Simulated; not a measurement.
## Single-point calculation of Ta4N5

Ta4N5 (slab, 9 atoms in the cell), computed with DFT r2SCAN, scalar-relativistic, plane waves, PAW, no spin polarisation.

The structure derives from an entry of the Crystallography Open Database. It belongs to a series of runs on one base structure; here: (1 1 1) slab cut from the bulk. Figures and captions count atoms from 1; the log counts them from 0 in places.

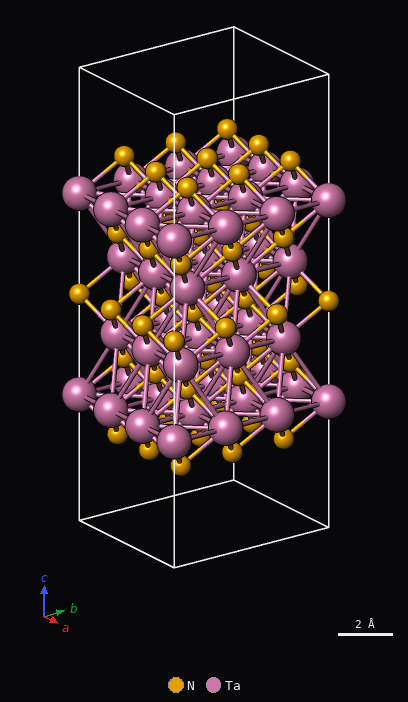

The structure as given in the input (ball-and-stick view of the 3 × 3 repeat of the cell, with the vacuum cut short, seen slightly off an axis). Near neighbours in the crystal (not all of them lie inside the picture): N has 3 Ta at 2.20 Å; Ta has 6 N at 2.20 Å and 9 Ta at 3.11 Å; N has 6 Ta at 2.20 Å; Ta has 6 N at 2.20 Å and 12 Ta at 3.11 Å.

### Input file
```yaml
crystal:
  lattice:
    - [3.1088180371, 0.0, 0.0]
    - [-1.5544090186, 2.6923153959, 0.0]
    - [0.0, 0.0, 25.1533571921]
  atoms:
    - { symbol: "N", position: [0.6666666667, 0.3333333333, 0.2981709337] }
    - { symbol: Ta, position: [0.0, 0.0, 0.3486282003] }
    - { symbol: "N", position: [0.3333333333, 0.6666666667, 0.3990854669] }
    - { symbol: Ta, position: [0.6666666667, 0.3333333333, 0.4495427334] }
    - { symbol: "N", position: [0.0, 0.0, 0.5] }
    - { symbol: Ta, position: [0.3333333333, 0.6666666667, 0.5504572666] }
    - { symbol: "N", position: [0.6666666667, 0.3333333333, 0.6009145331] }
    - { symbol: Ta, position: [0.0, 0.0, 0.6513717997] }
    - { symbol: "N", position: [0.3333333333, 0.6666666667, 0.7018290663] }
basis:
  ecutwfc: 500
kpoints:
  mp_grid: { grid: [12, 12, 1] }
hamiltonian:
  xc: r2scan
scf:
  occupations: { method: gaussian, width: 0.1 }
output:
  forces: true
  stress: true
  eigenvalues: true
  write_density: true
  write_potential: true
  elf: true
  volumetric_format: npy
efield:
  axis: 3
  dipole_correction: true
  ramp_width: 0.04
```

Command:
```bash
dft run input.yaml --threads 1 --pin off --max-ram 2560MiB --backend cpu --events-out ev --progress --plain --runs-dir out
```

### Output
```
Engine: dft, x86_64-unknown-linux-gnu
Pseudopotentials: kind: paw
Pseudopotential: N, paw, valence charge 5, recommended cutoff 500 eV (meta_gga), N.paw
Pseudopotential: Ta, paw, valence charge 13, recommended cutoff 500 eV (meta_gga), Ta.paw
Functional definition: r2SCAN
  parameter k0 = 0.174
  parameter k1 = 0.065
  parameter a1 = 4.9479
  exchange = r2scan_x(k0 = k0, k1 = k1, a1 = a1)
  correlation = r2scan_c
Crystal: 9 atoms, lattice volume = 210.532 Å³
Basis set: ecut = 500 eV, 5371 PW (Γ), exchange–correlation on 96×96×768 points (64 copies of the dense FFT grid, shifted against one another)
Bands: 48, of which v1, the nominal top of the filled ones, is band 39 counted from 1 (38 counted from 0)
Symmetry: 6 space group operations
k-points: 19 of 144 (time reversal used)
Non-local potential: N, projectors of the file, l = 0: 2, l = 1: 2, l = 2: 1
Non-local potential: Ta, projectors of the file, l = 0: 3, l = 1: 2, l = 2: 2, l = 3: 1
PAW form: soft (Blöchl's): semilocal exchange-correlation on the pseudo side does not see the compensation charge
PAW frozen core: N, regenerated for the run's functional (the file was generated under x = pbe(κ = 0.804, μ = 0.2195149727645171), c = pbe(β = 0.06672455060314922))
PAW frozen core: Ta, regenerated for the run's functional (the file was generated under x = pbe(κ = 0.804, μ = 0.2195149727645171), c = pbe(β = 0.06672455060314922))
PAW one-centre angular grid: N, 302 points (default); XC on 160 Gauss nodes
PAW one-centre angular grid: Ta, 590 points (default); XC on 160 Gauss nodes
Initial density: superposition of atomic densities (neutral atoms: chi_scale 0, normalization atom), corrected by the library's trained network
Initial wavefunctions: pseudopotential atomic-orbital guess
Functional: x = r2scan, c = r2scan; τ floored in thin density (d = 2e-4 eV/Å³)
SCF iter   1: F=—  HF=-41707.578329 eV  |F-HF|=—  |Δ(HF+E_count)|=         —  Δρ=9.34e-3  dr2=5.80e-1  dr2_τ=5.12e-1  ethr=1.77e-3  p=0.000 e·Å  D=1.37e-13 V/Å  ΔV_dip=-0.00 eV  dr2_dipole=3.34e-7  V_vac-E_F(+/−)=6.88/6.88 eV  ⟨swp⟩=8.5  Hψ=4647  notcnv=0
efield: sawtooth ramp at fractional position 0.9800 (placed from the atoms, in the widest stretch of the axis that holds none; the zero of the levels goes with the place), width 0.0400; the density the first Hamiltonian is built on has a dipole p = 0.000 e·Å; the dipole correction subtracts the counter field D = 1.37e-13 V/Å, which shifts the + side's vacuum level by -0.00 eV against the − side's; the planar-averaged density in the ramp window peaks in size at 5.9e-5 e/Å³
preconditioner: auto → LDOS  [metal: Δε(μ)=0.061 eV  Ē_g=9.729 eV  σ=0.100 eV  W_gap=0.33  n_scr=18 (ndim 8)  ℏωp=17.2 eV  f_vac=0.503  D(μ)=3.15/eV (n_scr^D=12)  β→1.0]
SCF iter   2: F=—  HF=-41707.788681 eV  |F-HF|=—  |Δ(HF+E_count)|=   2.10e-1  Δρ=9.44e-3  dr2=6.05e-1  dr2_τ=4.88e-2  ethr=7.53e-4  p=-0.000 e·Å  D=-1.15e-4 V/Å  ΔV_dip=0.00 eV  dr2_dipole=5.81e-6  V_vac-E_F(+/−)=8.01/8.00 eV  ⟨swp⟩=3.6  Hψ=1871  notcnv=0  defer=59
SCF iter   3: F=—  HF=-41707.735759 eV  |F-HF|=—  |Δ(HF+E_count)|=   5.29e-2  Δρ=2.09e-3  dr2=1.36e-2  dr2_τ=8.27e-4  ethr=7.53e-4  p=-0.000 e·Å  D=-1.21e-5 V/Å  ΔV_dip=0.00 eV  dr2_dipole=1.08e-7  V_vac-E_F(+/−)=7.58/7.58 eV  ⟨swp⟩=2.0  Hψ=1131  notcnv=0  defer=59
SCF iter   4: F=—  HF=-41707.736427 eV  |F-HF|=—  |Δ(HF+E_count)|=   6.69e-4  Δρ=1.23e-3  dr2=3.19e-3  dr2_τ=9.53e-4  ethr=1.77e-5  p=-0.000 e·Å  D=-1.11e-5 V/Å  ΔV_dip=0.00 eV  dr2_dipole=2.73e-9  V_vac-E_F(+/−)=7.62/7.62 eV  ⟨swp⟩=3.2  Hψ=1875  notcnv=0  defer=59
SCF iter   5: F=—  HF=-41707.736014 eV  |F-HF|=—  |Δ(HF+E_count)|=   4.13e-4  Δρ=2.95e-4  dr2=3.18e-4  dr2_τ=1.43e-5  ethr=4.14e-6  p=-0.000 e·Å  D=-9.18e-7 V/Å  ΔV_dip=0.00 eV  dr2_dipole=2.97e-10  V_vac-E_F(+/−)=7.63/7.63 eV  ⟨swp⟩=2.0  Hψ=1259  notcnv=0  defer=59
SCF iter   6: F=—  HF=-41707.736034 eV  |F-HF|=—  |Δ(HF+E_count)|=   2.03e-5  Δρ=7.37e-5  dr2=1.44e-5  dr2_τ=2.34e-6  ethr=4.12e-7  p=-0.000 e·Å  D=-1.72e-6 V/Å  ΔV_dip=0.00 eV  dr2_dipole=6.96e-10  V_vac-E_F(+/−)=7.63/7.63 eV  ⟨swp⟩=2.3  Hψ=1276  notcnv=0  defer=59
SCF iter   7: F=—  HF=-41707.736048 eV  |F-HF|=—  |Δ(HF+E_count)|=   1.38e-5  Δρ=2.33e-5  dr2=8.20e-7  dr2_τ=7.53e-8  ethr=1.88e-8  p=0.000 e·Å  D=4.94e-7 V/Å  ΔV_dip=-0.00 eV  dr2_dipole=8.25e-11  V_vac-E_F(+/−)=7.63/7.63 eV  ⟨swp⟩=3.4  Hψ=1944  notcnv=0  defer=58
SCF iter   8: F=—  HF=-41707.736050 eV  |F-HF|=—  |Δ(HF+E_count)|=   1.79e-6  Δρ=9.88e-6  dr2=2.13e-7  dr2_τ=3.20e-8  ethr=1.30e-10  p=-0.000 e·Å  D=-9.06e-7 V/Å  ΔV_dip=0.00 eV  dr2_dipole=1.66e-10  V_vac-E_F(+/−)=7.63/7.63 eV  ⟨swp⟩=24.1  Hψ=10336  notcnv=0
SCF iter   9: F=-41707.736050 eV  HF=-41707.736050 eV  |F-HF|=8.20e-9  |Δ(HF+E_count)|=   4.01e-8  Δρ=2.01e-6  dr2=7.73e-9  dr2_τ=1.05e-9  ethr=1.30e-10  p=0.000 e·Å  D=3.13e-7 V/Å  ΔV_dip=-0.00 eV  dr2_dipole=2.16e-11  V_vac-E_F(+/−)=7.63/7.63 eV  ⟨swp⟩=13.3  Hψ=8105  notcnv=0
SCF 1 converged in 9 iterations: F = -41707.736050 eV  dr2 = 7.73e-9
  greatest PAW one-centre occupation: 0.998 electrons in one spin orbital (limit 2), on the Ta atom at site 3 (counted from 0), in its partial waves of l = 0
WARN: The output density's exchange-correlation potential varies sharply where the density is thin. Do not read a vacuum level from v_tot or v_xc, or from such a field of the output density. On a cell that repeats whose density bears no net charge and no dipole along the vacuum's axis use v_es (v_loc + v_h of the components); under efield.dipole_correction with no amplitude use v_es + v_field, which holds any external_charges[].barrier, or the levels of the report's work_function block, which leave it out; under a non-zero efield.amplitude the vacuum is tilted and has no level; on a cell that repeats and bears such a dipole with no correction it is tilted too, and efield.dipole_correction with no amplitude gives each side of its ramp a level where efield: is served; in a cell that repeats whose density bears a net charge (total_charge, or a fill off its count) it is curved and has none; of a slab under crystal.periodic whose density bears no net charge use v_es, which has a level on each side, short of where the two are joined; of another it falls or rises all the way out and has none; of a slab beside external_charges read slab_vacuum_level instead, which it has where they leave it neutral. The grid or the basis barely resolves most such structure, and the values can differ between equally converged runs; as a rule a tighter scf.convergence.dr2_threshold does not remove it. Where the density itself ripples (under the LDA too) a higher basis.ecutwfc lessens it. The files hold the spikes' plane waves up to the density's cutoff. Files: v_tot_of_output_density and the like, and their columns of v_z.tsv (output.write_potential); v_xc_of_output_density and the like, and their columns of v_comp_z.tsv (output.write_potential_components). Measured: with its Gaussian average of σ = 0.25 Å subtracted twice, the exchange-correlation potential is over 0.1 eV at 7802 of the grid points where the equally averaged density (valence and model cores) is under 1e-3 e/Å³, and 0.587 eV at the most among them, at an averaged density of 4.8e-9 e/Å³. The input density's (outcome.potential() and, of a run that writes arrays, v_tot and v_xc) is over 0.1 eV, so measured, at 50 points of its own thin density, 0.226 eV at the most. See output.write_potential in the manual, Limitations
SCF converged after 9 iterations
Free energy (F): -41707.736050 eV
Harris-Foulkes:  -41707.736050 eV  (|F-HF|=8.20e-9)
Internal energy: -41707.718794 eV  (E = F + TS)
E sigma→0 (E₀):  -41707.727422 eV
Entropy (-TS):   -0.017256 eV (-1.917 meV/atom)
Fermi energy:    4.521040 eV
Dipole field:    D = -0.000006 V/Å  (p = -0.000007 e·Å, saw-weighted, corrected)
Work function:   Φ+ = 7.6295 eV   Φ− = 7.6294 eV
Levels:          The Fermi level and band energies are counted from a zero that moves with the ramp; work functions are not
--- Per-component energies (eV) ---
  E_band       = -1443.335724
  E_kinetic    = 2118.202867
  E_local      = -89468.003907  (includes V_loc(G=0)·N_el)
  E_nonlocal   = 282.589841
  E_hartree    = 43721.623442
  E_xc         = -1116.356909
  E_vxc        = -1310.948398  (∫ρ·V_xc dr)
  E_paw        = -34334.211166  (= ΣΔE_a)
  E_vpaw       = -577.466774  (= ΣTr[D̂ρ^β])
  E_aug_tail   = 0.000324  (compensation charges beyond the density's cutoff)
  E_vtau       = 69.056306  (kinetic-family band-sum trace: ∫τ·v_τ [+ j·A + Jᵃ·Aᵃ] dr)
  E_efield     = 0.000000  (sawtooth field / dipole correction)
  E_vefield    = 0.000000  (∫n·V_field dr)
  E_ewald      = 37091.609659
  E_core_change = -3.172944  (= ΣΔE_core)
  E_smearing   = -0.017256  (= −TS)
  E_closure    = -0.000000  (closes the sum)
  Σ components = -41707.736050   (vs F -41707.736050, Δ=0.00e0)
--- Forces (eV/Å), atoms counted from 1 ---
  atom   1  N      0.00000000     0.00000000     5.42743106
  atom   2  Ta     0.00000000     0.00000000    -5.86386738
  atom   3  N     -0.00000000     0.00000000     0.14407671
  atom   4  Ta     0.00000000     0.00000000    -0.15305459
  atom   5  N      0.00000000    -0.00000000    -0.00000014
  atom   6  Ta    -0.00000000    -0.00000000     0.15305217
  atom   7  N      0.00000000     0.00000000    -0.14407914
  atom   8  Ta    -0.00000000    -0.00000000     5.86388335
  atom   9  N     -0.00000000     0.00000000    -5.42743963
  max |Σ_I F_I| component: 2.40e-6 eV/Å
--- Stress (GPa, compression-positive) ---
       -3.164035      -0.000000       0.000000
       -0.000000      -3.164035      -0.000000
        0.000000      -0.000000      -8.215440
  P = ⅓ Tr σ = -4.8478 GPa (-48.478 kbar)
--- Band table (eV; the first three rows and the last of 19) ---
  k-point 0: bands = ["-66.7647", "-66.7345", "-66.4445", "-66.4444", "-33.1026", "-32.7305", "-32.4446", "-32.4446", "-32.4039", "-32.4039", "-32.2780", "-32.2053", "-32.0088", "-32.0088", "-32.0087", "-32.0087", "-14.9729", "-14.0192", "-12.9365", "-9.8298", "-9.7654", "-5.2966", "-3.4575", "-2.9833", "-2.9833", "-2.0015", "-2.0015", "-1.3472", "-0.6320", "-0.6320", "1.4094", "2.1217", "2.2783", "2.2783", "2.8663", "2.8663", "3.2829", "3.2829", "3.4724", "4.4210", "4.4210", "4.4741", "5.7904", "5.7904", "5.9556", "6.5306", "6.5306", "6.5901"]
  k-point 1: bands = ["-66.7615", "-66.7322", "-66.4419", "-66.4418", "-33.0853", "-32.7306", "-32.4854", "-32.4584", "-32.4576", "-32.4107", "-32.2619", "-32.2051", "-32.0516", "-32.0497", "-32.0180", "-32.0178", "-14.8426", "-13.9453", "-12.9618", "-9.8010", "-9.7591", "-5.1786", "-3.5685", "-2.9194", "-2.8192", "-2.2630", "-1.9788", "-1.2355", "-1.0181", "-0.7244", "1.3538", "1.4259", "2.3040", "2.3456", "2.5350", "2.8389", "3.2546", "3.6417", "3.7617", "4.3567", "4.6039", "4.7053", "5.7195", "5.9710", "6.1058", "6.4654", "6.5234", "6.8431"]
  k-point 2: bands = ["-66.7527", "-66.7261", "-66.4350", "-66.4349", "-33.0382", "-32.7534", "-32.6040", "-32.5531", "-32.4941", "-32.4311", "-32.2387", "-32.2104", "-32.1655", "-32.1520", "-32.0428", "-32.0424", "-14.4872", "-13.7589", "-13.0457", "-9.7232", "-9.7127", "-4.8394", "-3.7218", "-2.7757", "-2.7512", "-2.5747", "-1.9478", "-1.8299", "-1.2422", "-0.9411", "0.8204", "1.0866", "1.9126", "2.3708", "2.4461", "2.4506", "3.1531", "3.9628", "3.9743", "4.4382", "5.2905", "5.3209", "5.6739", "6.1238", "6.5728", "6.8644", "6.9842", "7.1058"]
  k-point 18: bands = ["-66.7034", "-66.7034", "-66.4017", "-66.4016", "-32.9837", "-32.9480", "-32.9480", "-32.8196", "-32.6642", "-32.6642", "-32.4302", "-32.4301", "-32.3800", "-32.3800", "-32.1780", "-32.1723", "-13.2267", "-13.1071", "-13.1071", "-9.1423", "-9.1423", "-4.1648", "-4.1648", "-3.5354", "-3.4628", "-2.5267", "-2.5267", "-2.5247", "-2.3031", "-2.3031", "0.4811", "0.4811", "2.1736", "2.1736", "2.2778", "2.3015", "4.2542", "4.5064", "4.5064", "5.6358", "5.9016", "5.9016", "7.0670", "7.3719", "7.3719", "7.7853", "7.9129", "7.9129"]
```

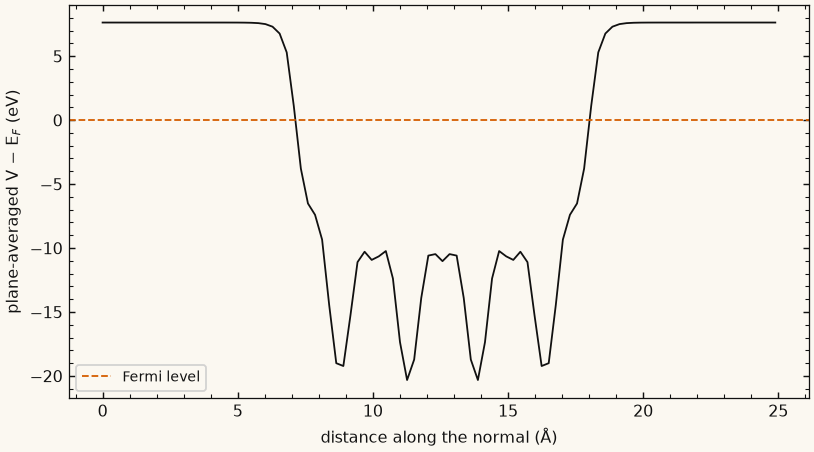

Plane average of the electrostatic potential energy of an electron across the cell, from the Fermi level. The vacuum level lies 7.63 eV above the Fermi level.

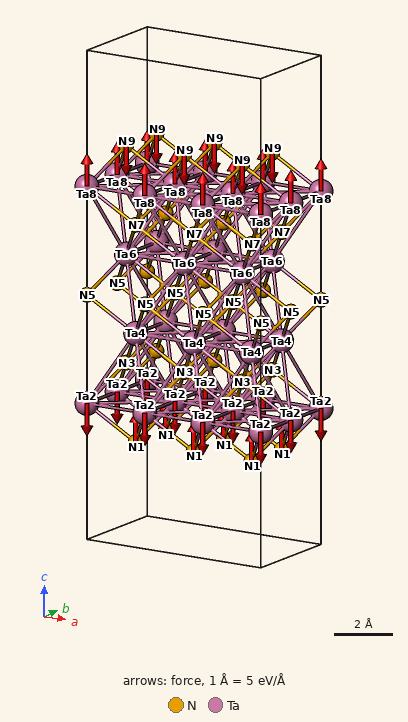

Forces on the atoms as red arrows (ball-and-stick view of the 3 × 2 repeat of the cell, with the vacuum cut short, seen slightly off an axis; atoms are numbered from 1 in the order of the input); the smallest are left out. The largest act on Ta2, Ta8 (5.86 eV/Å); N1, N9 (5.43 eV/Å). The geometry is not a stationary point of this energy.

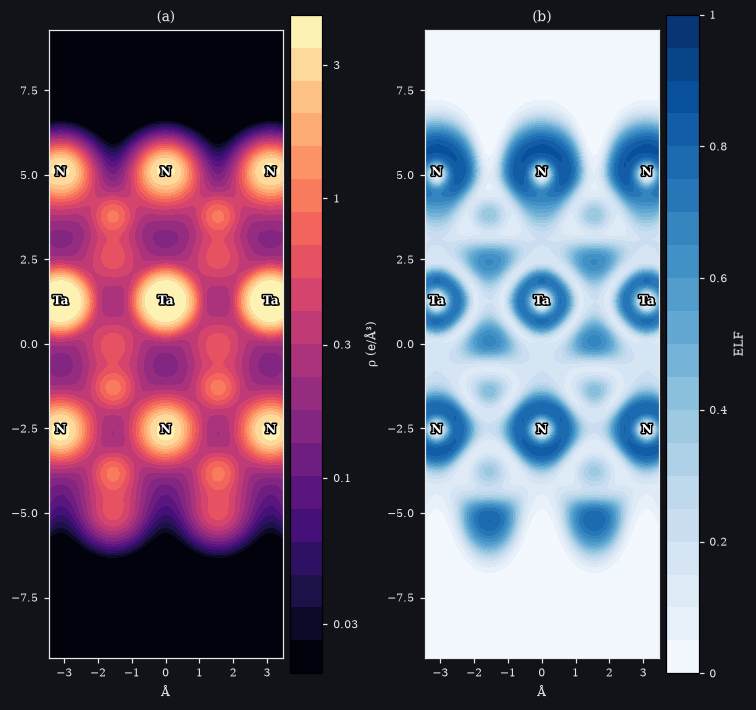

(a) valence charge density (pseudo); (b) ELF on the (100) plane of the calculation cell, a cut from vacuum to vacuum. Ta–Ta (3.11 Å): ρ at the midpoint is about 0.23 e/Å³; the ELF is about 0.20 at the midpoint; no localised pair between them. The density dies away to nearly zero in the vacuum. The strong features right at Ta lie inside the PAW spheres (semicore, d or f shells) and say nothing about bonding. The plotted fields are those of the smooth pseudo-waves, so they aren't physical inside the PAW spheres.

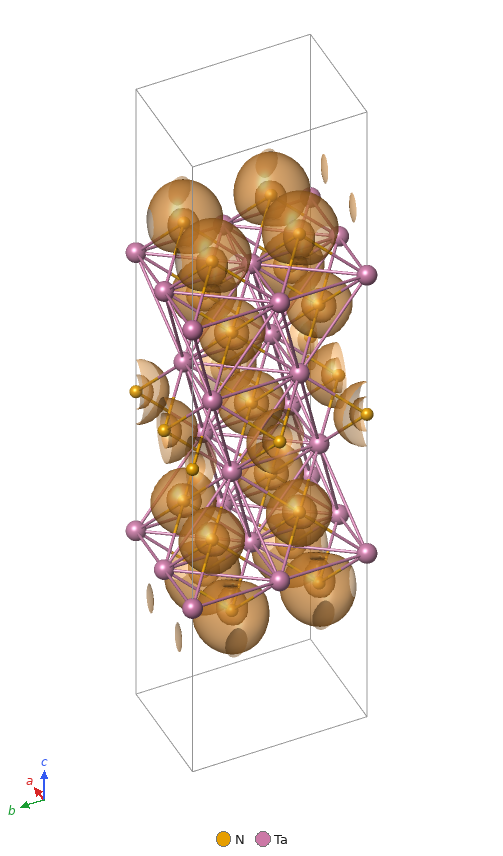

Isosurface of the electron localisation function at 0.7 (orange), seen at an oblique angle. Core shells and regions of very low density are left out. Sticks mark near contacts. Counts are for one cell; the picture repeats the cell along the surface. Along the contacts the grid gives the following. Ta–N (2.20 Å): the ELF is about 0.15 at the midpoint (no shared pair; the contact is polar). Ta–Ta (3.11 Å): the ELF is about 0.20 at the midpoint; no localised pair between them.

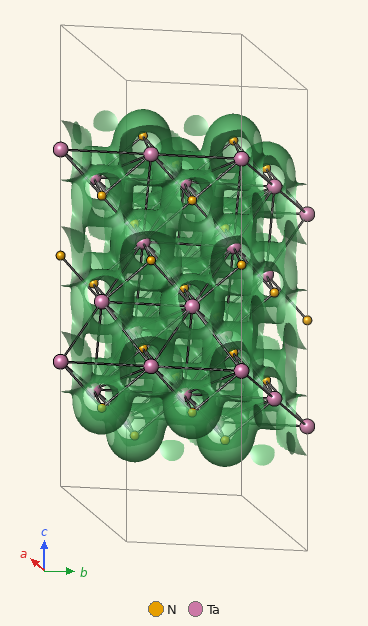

Isosurface of the valence electron density at 0.4 e/Å³ (green), seen at an oblique angle. Sticks mark near contacts. At this value the density is joined into sheets; it holds about 85 % of the electrons treated as valence (semicore included). It is pinched off along the Ta–Ta (3.11 Å) contacts. On the grid the lowest density along these lines, outside the cores, is 0.54 e/Å³ (Ta–N, 2.20 Å) and 0.23 e/Å³ (Ta–Ta, 3.11 Å).

### Summary

```json
{"quantity": "outcome", "value": "converged"}
{"quantity": "electrons treated", "value": "77"}
{"quantity": "free energy", "value": "−41707.7360 eV"}
{"quantity": "work function, top face", "value": "7.63 eV"}
{"quantity": "work function, bottom face", "value": "7.63 eV"}
{"quantity": "Fermi energy", "value": "4.521 eV"}
{"quantity": "gap on the k-point mesh", "value": "none (metallic)"}
{"quantity": "work function (upper face)", "value": "7.63 eV"}
{"quantity": "largest force (length of the vector)", "value": "5.864 eV/Å"}
{"quantity": "hardware", "value": "1 thread of Intel Xeon @ 2.50GHz (Skylake/Cascade Lake), 64 GiB of memory available, shared host"}
{"quantity": "wall time", "value": "61 s"}
{"quantity": "peak memory", "value": "0.94 GiB"}
```

### Notes

The program warns: the exchange-correlation potential is rough where the density is thin. Spin–orbit coupling is left out, which matters for Ta. The cell holds an odd number of electrons but the run has no spin polarisation.
